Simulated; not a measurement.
System: Be₂Ag, space group Fd-3m (No. 227).

Structure:
```
CELL_PARAMETERS angstrom
0.00000 3.17016 3.17016
3.17016 0.00000 3.17016
3.17016 3.17016 0.00000
ATOMIC_POSITIONS crystal
Be 0.12500 0.12500 0.12500
Be 0.62500 0.12500 0.12500
Be 0.12500 0.12500 0.62500
Be 0.12500 0.62500 0.12500
Ag 0.50000 0.50000 0.50000
Ag 0.75000 0.75000 0.75000
```

Computed with an electronic-structure code: all atoms of one element of a crystal moved along a line, all else fixed, by plane-wave density functional theory with PAW datasets, free energies less that of the undisturbed cell, pressure positive in compression; scalar-relativistic. Level: PBEsol, no spin polarisation.

```
       setting                              value
   wave cutoff                             420 eV
        k mesh                           14×14×14
   occupations                           Gaussian
smearing width                            0.15 eV
       k shift             (0, 0, 0) (mesh steps)
         start                            relaxed
 moved element                                 Be
     direction  (1, 0, 0) (Cartesian unit vector)
```

Describe the result: the energy change, force along the direction (sum over moved atoms) and pressure against displacement. The displacement takes the values −0.500, −0.250, 0.000, 0.375 Å.

The energy rises on both sides of the starting structure, which is therefore the lowest of these points. The energy change is 1.22 eV/cell at displacement −0.500 Å and 0.62 eV/cell at 0.375 Å; the lowest computed point is at displacement 0.000 Å (0.00 eV/cell). The force along the direction (sum over moved atoms) falls from 5.88 eV/Å at displacement −0.500 Å to −3.74 eV/Å at 0.375 Å, and changes sign near 0.00 Å. The pressure goes from 9.821 GPa at displacement −0.500 Å to 5.301 GPa at 0.375 Å, not monotonically, with a low of 0.037 GPa at 0.000 Å.

```
displacement (Å)  energy change (eV/cell)  force along the direction (sum over moved atoms) (eV/Å)  pressure (GPa)
          -0.500                     1.22                                                     5.88           9.821
          -0.250                     0.26                                                     2.19           2.304
           0.000                     0.00                                                     0.00           0.037
           0.375                     0.62                                                    -3.74           5.301
```

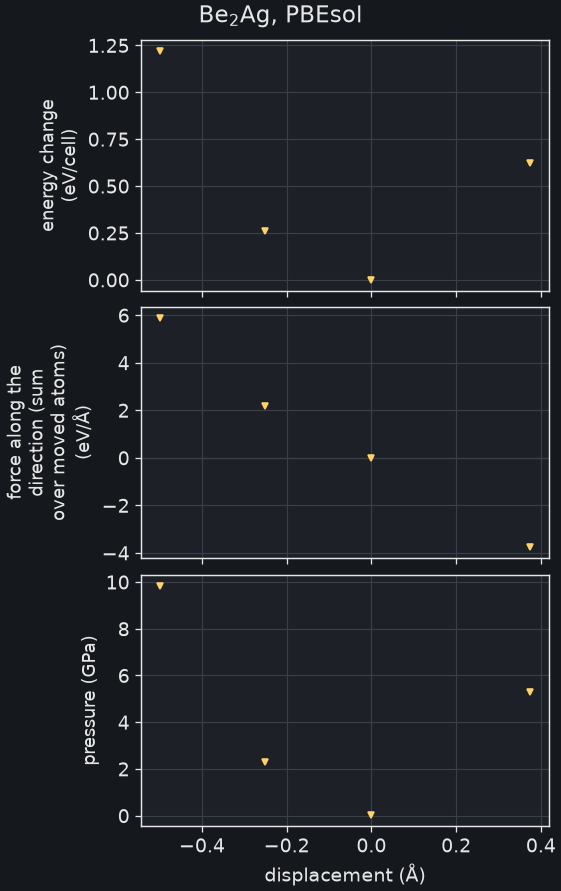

Run times: 4 of the runs behind this (PBEsol single point; inputs of 6 atoms) took 7.2 to 31 s of wall time each, on one thread of Arm Neoverse V2. Launch command: `dft run input.yaml --threads 1 --pin off --max-ram 2560MiB --backend cpu --events-out ev --progress --plain --runs-dir out`. The hosts were shared, and the program was a development build.
